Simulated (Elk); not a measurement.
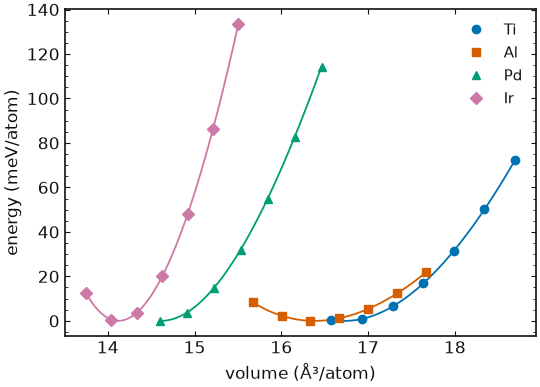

Calculation (Elk 11.2.3 (patched build)): all-electron LAPW DFT, no spin polarisation; energies at scaled volumes of the given cell, shape and fractions fixed, counted from the fit's minimum, third-order Birch-Murnaghan fit. Level: PBEsol.

- occupations: Fermi–Dirac
- smearing width: 0.05 eV
- potentials: APW+lo converged

Energy against volume, with one curve for each element, for Al, Ir, Pd and Ti (all in space group P6_3/mmc (No. 194)).

Settings that differ: Ti: k mesh 10×10×6; Al: k mesh 11×11×6; Pd: k mesh 11×11×6; Ir: k mesh 11×11×6.

The fitted equilibrium volumes, smallest first, are Ir 14.123, Pd 14.612, Al 16.385, Ti 16.727 Å³/atom. The fitted bulk moduli, smallest first, are Al 79.7, Ti 118.5, Pd 203.1, Ir 382.0 GPa.

Note: the fit and the printed pressures may not fully agree, or the minimum may lie near the end of the range (Pd); the atomic fractions, and in a volume scan the shape, are frozen while scaling, which makes layered, chain and framework solids too stiff.

Run times: 4 timed runs behind this (PBEsol single point; inputs of 2 atoms) needed 2.5 to 15 min of wall time each, on 2 to 4 threads of various AMD EPYC, Arm Neoverse and Intel Xeon processors. Launch command of the longest: `OMP_NUM_THREADS=2 elk`. The hosts were shared with other jobs, which can slow a run.
